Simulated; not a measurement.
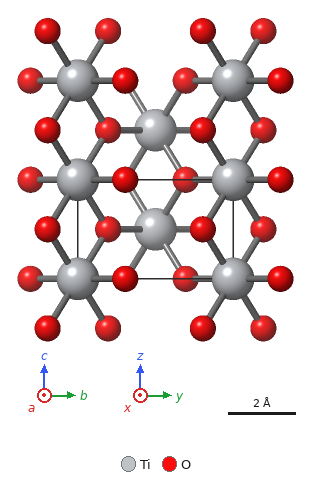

Energy scan for solid TiO2 (P4_2/mnm), in which the cell is strained in shear in the yz plane, with the atoms kept at their fractional coordinates. x, y and z are the Cartesian axes of the input. The picture shows the reference cell. A ball-and-stick model of the cell of the calculation, repeated 1 × 1 × 2 with one cell outlined, seen along the a axis.

All numbers below come from DFT PBE, scalar-relativistic, plane waves, PAW. Set-up: plane-wave cutoff 420 eV; k-point mesh 6 × 6 × 10; occupations gaussian; smearing width 0.05 eV; no spin polarisation. Energies (free energies at the smearing named) are counted from the relaxed crystal.

Input file:
```yaml
crystal:
  lattice:
    - [4.6430645122, 0.0, 0.0]
    - [0.0, 4.6430645122, 0.0]
    - [0.0, 0.0, 2.964024399]
  atoms:
    - { symbol: Ti, position: [0.0, 0.0, 0.0] }
    - { symbol: Ti, position: [0.5, 0.5, 0.5] }
    - { symbol: O, position: [0.3051105247, 0.3051105247, 0.0] }
    - { symbol: O, position: [0.1948894753, 0.8051105247, 0.5] }
    - { symbol: O, position: [0.6948894753, 0.6948894753, 0.0] }
    - { symbol: O, position: [0.8051105247, 0.1948894753, 0.5] }
basis:
  ecutwfc: 420
kpoints:
  mp_grid: { grid: [6, 6, 10] }
hamiltonian:
  xc: pbe
scf:
  occupations: { method: gaussian, width: 0.05 }
output:
  forces: true
  stress: true
  eigenvalues: true
  write_density: true
  write_potential: true
  elf: true
  volumetric_format: npy
```

Launched with:
```bash
dft run input.yaml --threads 1 --pin off --max-ram 2560MiB --backend cpu --events-out ev --progress --plain --runs-dir out
```

Give the energy at each point (the strain: −0.1000, −0.0750, −0.0500, −0.0250, 0.0000, 0.0125, 0.0250, 0.0375, 0.0500, 0.0625, 0.0750, 0.0875, 0.1000).

```csv
engineering shear strain,energy change (meV/atom)
−0.1000,45.3
−0.0750,25.4
−0.0500,11.3
−0.0250,2.8
0.0000,0.0
0.0125,0.7
0.0250,2.8
0.0375,6.3
0.0500,11.3
0.0625,17.6
0.0750,25.4
0.0875,34.6
0.1000,45.3
```

Points that are alike by symmetry were computed once.

Of the computed points the lowest is at the strain 0.00, 0.0 meV/atom. The end points stand at 45.3 meV/atom (−0.10) and 45.3 meV/atom (0.10). The curvature at zero strain, (1/V) d²E/dε², is about 130 GPa; it is C₄₄ with clamped ions. The distortion takes the space group from P4_2/mnm to P2_1/c. At the strain −0.10 the cell of the drawing goes b 4.643 → 4.649 Å, c 2.964 → 2.968 Å, α 90.0° → 95.7°.

As a plot (hollow markers are points alike by symmetry):

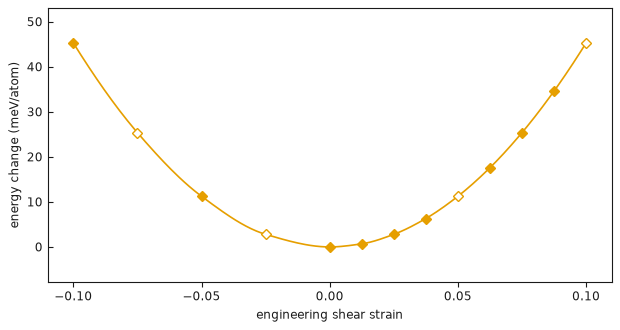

Timing: 9 of the runs behind this (PBE single point; inputs of 6 atoms) needed 8 to 26 s of wall time each (median 17 s), on one thread of AMD EPYC 7R43 (Zen 3). The hosts were shared, and the program was a development build.
